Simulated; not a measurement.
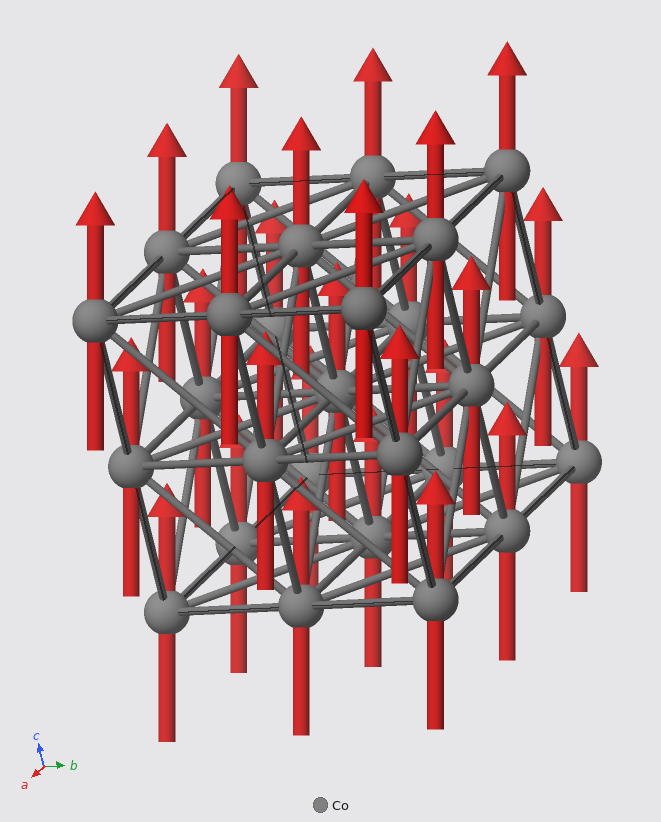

An orthographic ball-and-stick view of the structure, slightly off an axis. The wireframe shows the simulation cell. Arrows are the site magnetic moments above 0.25 μB; longer means larger, and red and blue are up and down (without spin-orbit coupling the axis itself is arbitrary).

This is the state reached for Co. The calculation used DFT PBE, scalar-relativistic, plane waves, PAW, with E_cut = 420 eV, an 8×8×8 grid in reciprocal space, Gaussian smearing of 0.1 eV, collinear spins.

### Name the magnetic order and give the moments.

Ferromagnetic (within this cell). Site moments: 8 Co +1.7 μB. The net spin moment of the whole cell is 12.9 μB, including what lies between the atoms and on sites without an arrow.

Provenance: a structure listed in the Materials Project, with elements exchanged, so it need not be a known form of the compound. Relaxation method: DFT PBE, scalar-relativistic, plane waves, PAW.

Time and hardware: the PBE cell relaxation behind this (8 atoms in its input) took 3.3 min on one thread of Arm Neoverse V1, with a peak memory of 0.65 GiB. The host was shared with other jobs. The program was a development build.
